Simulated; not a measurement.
K3CrO8

The calculation's input:

```
crystal:
  lattice:
    - [-3.3017647251, 3.3017647251, 3.7356207532]
    - [3.3017647251, -3.3017647251, 3.7356207532]
    - [3.3017647251, 3.3017647251, -3.7356207532]
  atoms:
    - { symbol: Cr, position: [0.0, 0.0, 0.0], spin: 3.0 }
    - { symbol: K, position: [0.25, 0.75, 0.5] }
    - { symbol: K, position: [0.75, 0.25, 0.5] }
    - { symbol: K, position: [0.5, 0.5, 0.0] }
    - { symbol: O, position: [0.19351, 0.78029, 0.0] }
    - { symbol: O, position: [0.80649, 0.80649, 0.58678] }
    - { symbol: O, position: [0.78029, 0.19351, 0.0] }
    - { symbol: O, position: [0.21971, 0.21971, 0.41322] }
    - { symbol: O, position: [0.95233, 0.68267, 0.0] }
    - { symbol: O, position: [0.04767, 0.04767, 0.73034] }
    - { symbol: O, position: [0.68267, 0.95233, 0.0] }
    - { symbol: O, position: [0.31733, 0.31733, 0.26966] }
hamiltonian:
  xc: pbe
  pseudopotentials: { kind: paw }
magnetization:
  spin_polarized: true
kpoints:
  mp_grid: { grid: [6, 6, 6] }
scf:
  occupations: { method: fermi_dirac, width: 0.05 }
output:
  forces: true
  stress: true
  eigenvalues: true
  write_density: true
  write_potential: true
  elf: true
  volumetric_format: npy
```

Run with:

```sh
dft run input.yaml --threads 4 --pin off --max-ram 11264MiB --backend cpu --events-out ev --progress --plain --runs-dir out
```

Below, planes, directions and counts refer to the conventional cell (a = 6.60 Å, b = 6.60 Å, c = 7.47 Å, α = 90.00°, β = 90.00°, γ = 90.00°).

Space group I-42m; not relaxed (largest force 0.4 eV/Å); computed pressure about 6 GPa in this cell; spin-polarised.

All numbers below come from an electronic-structure code, Kohn-Sham DFT of a periodic cell, PBE, built-in PAW.

In a PAW calculation such maps are meaningful between the atoms, not at the nuclei.

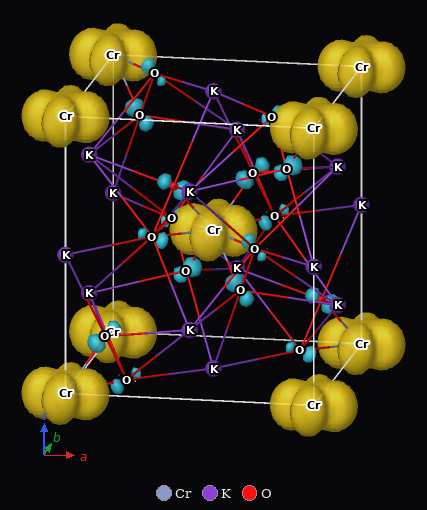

Figure 1. Isosurfaces of the spin density (up minus down) at +0.05 (yellow) and −0.05 e/Å³ (cyan), seen slightly off an axis. Sticks mark near contacts.

Where is the spin, and how is it ordered?

The spin density sits on Cr: +0.9 μB (×2) in one cell of 24 atoms: parallel moments, as they must be, since the calculation's own cell holds one magnetic site. The cell of the calculation (12 atoms) carries 1.0 μB of net spin moment.

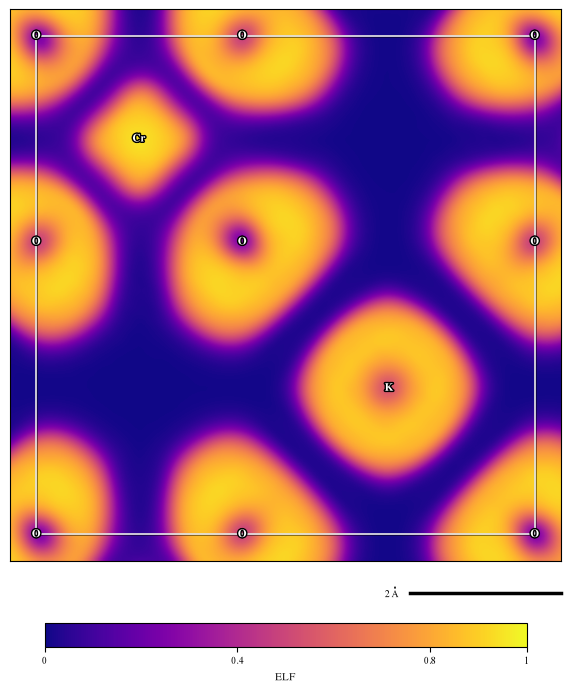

Figure 2. ELF on the (001) plane of the conventional cell.

Interpret the plot.

The section cuts through Cr, K and O sites. Cr–O (1.93 Å): the ELF peaks at about 0.80 in the valence shell of O, 0.6 Å from its nucleus, and is about 0.20 at the midpoint (no shared electron pair shows on this line). K–O (2.74 Å): the ELF is about 0.05 at the midpoint: an ionic contact with no shared pair. The features right at Cr and K lie inside the PAW spheres, where the map follows smoothed inner orbitals and isn't to be read closely.

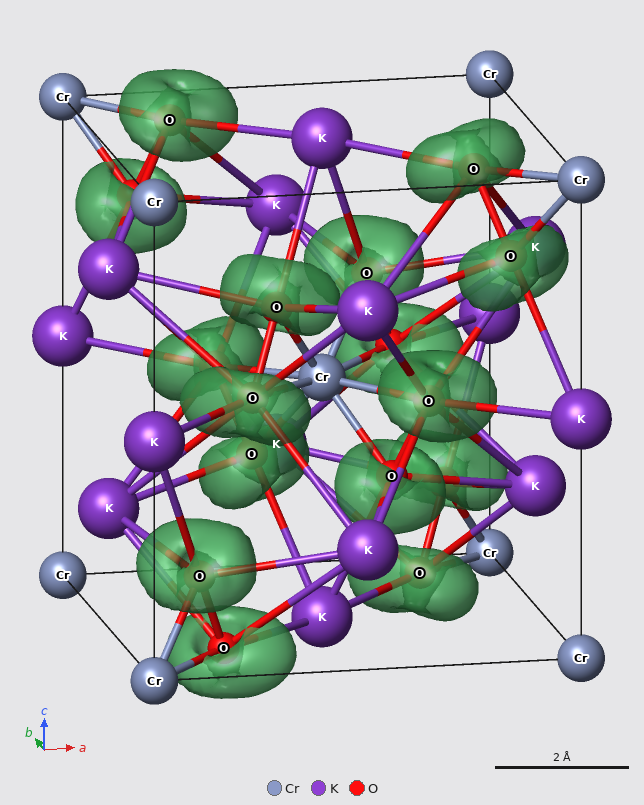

Figure 3. Isosurface of the electron localisation function at 0.75 (green), seen at an oblique angle. Core shells and regions of very low density are left out. Sticks mark near contacts.

Identify the bonds, lone pairs and shells in this picture.

The ELF exceeds this value in 16 regions wrapped around O (the valence shell of each), counted in one cell of 24 atoms. Regions shared between cells count once. Along the contacts the grid gives the following. O–O (1.43 Å): the ELF peaks at about 0.70 between the atoms. Cr–O (1.86 Å): the ELF peaks at about 0.80 in the valence shell of O, 0.6 Å from its nucleus, and is about 0.25 at the midpoint; no localised pair shows between them.

Does the calculation make it a metal, or give it a gap?

It is gapped, with a Kohn–Sham gap of 1.8 eV on the k-point mesh (the band edges may lie off the mesh, which would make the gap smaller).

Run time: the PBE single point behind this (12 atoms in its input) took 26 s of wall time on 4 threads of Arm Neoverse V2, with a peak memory of 0.75 GiB. The host was shared, so the time is rough. The program was a development build.
